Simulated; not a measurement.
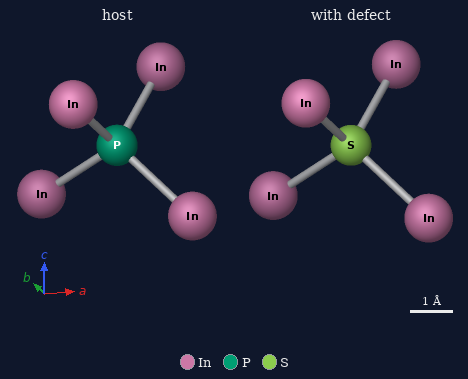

Left: perfect InP. Right: the same region with one point defect, after relaxing the atoms in a supercell of 32 sites. The picture is a ball-and-stick view of the atoms within 3.8 Å of one point, seen slightly off an axis.

Theory: DFT PBE, scalar-relativistic, plane waves, PAW. (plane-wave cutoff 420 eV; k-point mesh 2 × 2 × 2; occupations gaussian; smearing width 0.02 eV; mesh shifted by (0.5, 0.5, 0.5); collinear spin) The cell is small and the k-mesh coarse, so the numbers are rough. The axes drawn are those of the host's conventional cell.

**Which defect is it?**

A phosphorus atom is replaced by sulfur.

The charge state of the cell is 0.

**What does the relaxation do around it?**

In the host the P atom has 4 In at 2.58 Å; the S atom ends with 4 In at 2.66 Å. Of the host's atoms, an indium atom moves furthest from its site, by 0.08 Å. Relaxing the atoms from the host's sites lowers the energy by 0.10 eV. At a tolerance of 0.02 Å the relaxed supercell has space group I-43m.

Wall-clock times with 32 atoms in the input, where recorded: PBE single point, 11 s on 4 threads of Arm Neoverse V2; PBE relaxation, 64 s on 4 threads of Intel Xeon 6975P-C (Granite Rapids). Each time covers all that its run computed. The machines were shared, so the times are rough. The program was a development build.
